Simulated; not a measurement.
System: Li₂S, space group Fm-3m (No. 225).

Input of the run:
```
crystal:
  lattice:
    - [0.0, 2.8445, 2.8445]
    - [2.8445, 0.0, 2.8445]
    - [2.8445, 2.8445, 0.0]
  atoms:
    - { symbol: S, position: [0.0, 0.0, 0.0] }
    - { symbol: Li, position: [0.75, 0.75, 0.75] }
    - { symbol: Li, position: [0.25, 0.25, 0.25] }
hamiltonian:
  xc: pbe
  pseudopotentials: { kind: paw }
kpoints:
  mp_grid: { grid: [6, 6, 6] }
scf:
  occupations: { method: fixed }
output:
  forces: true
  stress: true
elastic:
  mode: relaxed_ion
  stencil: two_point
```

Command:
```bash
dft run input.yaml --threads 2 --pin off --max-ram 5632MiB --backend cpu --events-out ev --progress --plain --runs-dir out
```

Method: plane-wave DFT, no spin polarisation; elastic constants in Voigt order on the axes of the given cell. Level: PBE.

k mesh 6×6×6; occupations fixed; potentials built-in PAW; wave cutoff 420 eV; density cutoff 1680 eV; program settings xc grid level 2, xc grid task forces.

Predict the Young's modulus as a surface whose radius and colour give its value in each direction.

Over all directions E runs from 78 to 81 GPa, a ratio of 1.03, so the solid is nearly isotropic. E is 78 GPa along x, y and z alike, and 81 GPa along the body diagonal x + y + z. The Hill averages are K = 42 GPa and G = 34 GPa; K/G = 1.25.

Stiffness matrix C (GPa), Voigt order:
```csv
,xx,yy,zz,yz,xz,xy
xx,85.9,20.2,20.2,0.0,0.0,0.0
yy,20.2,85.9,20.2,0.0,0.0,0.0
zz,20.2,20.2,85.9,0.0,0.0,0.0
yz,0.0,0.0,0.0,34.1,0.0,0.0
xz,0.0,0.0,0.0,0.0,34.1,0.0
xy,0.0,0.0,0.0,0.0,0.0,34.1
```

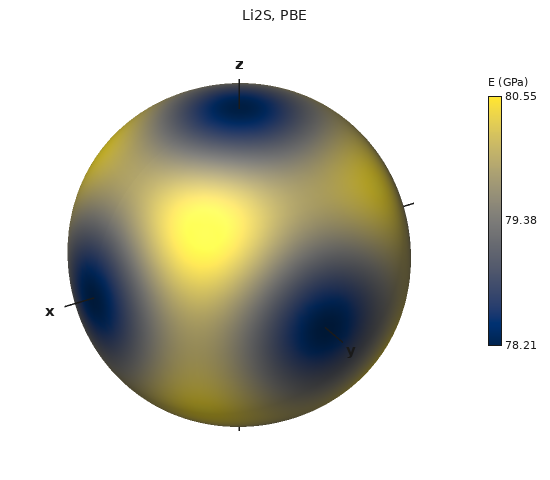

Timing: the PBE elastic-constant run behind this (3 atoms in its input) took 9.1 s on 2 threads of Intel Xeon Platinum 8259CL (Skylake/Cascade Lake), with a peak memory of 0.39 GiB. The host was shared, so the time is rough. The program was a development build.
